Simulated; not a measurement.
System: WN2, space group P-6m2 (No. 187), 3 atoms in the cell, relaxed with r2SCAN.

Space group P-6m2 (No. 187). a = 2.910 Å, b = 2.910 Å, c = 3.893 Å, α = 90.00°, β = 90.00°, γ = 120.00°
```json
{"atom": "W", "site": "1f", "symmetry": "-6m2", "x": "0.6667", "y": "0.3333", "z": "0.5000"}
{"atom": "N", "site": "2g", "symmetry": "3m.", "x": "0.0000", "y": "0.0000", "z": "0.8181"}
```

Level of theory: PBE, built-in PAW set, no spin polarisation, no spin-orbit coupling, 12×12×6 k mesh, 420 eV cutoff, Fermi-Dirac smearing of 0.02 eV.

What will the band structure look like? The path is Γ–M–K–Γ–A–L–H–A|L–M|H–K.

The material is gapped. The gap along this path is 1.12 eV and indirect, from the valence-band top at H to the conduction-band bottom between H and A; the smallest direct gap is 1.41 eV, between H and A. The top valence level at H is a single band, not degenerate (spin aside). The direct gaps are 5.45 eV at M, 2.52 eV at Γ and 1.61 eV at H.

Spin-orbit coupling is left out, which matters for W. LDA, GGA and most meta-GGA functionals understate gaps. The cell is at 6 GPa in this functional. The cell comes from a database of computed structures, and whether it is the stable form of this composition wasn't checked.

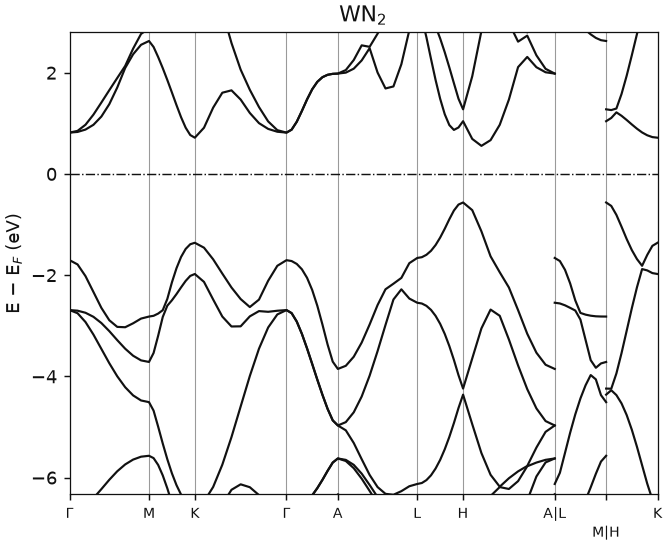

Band structure. Energies are counted from the Fermi level.

Run time: the PBE band structure behind this (3 atoms in its input) took 1.4 s (wall time) on 2 threads of Intel Xeon 6975P-C (Granite Rapids). Launch command: `dft run input.yaml --threads 2 --pin off --max-ram 2211MiB --backend cpu --events-out ev --progress --plain --runs-dir out`. The host was shared with other jobs. The program was a development build.
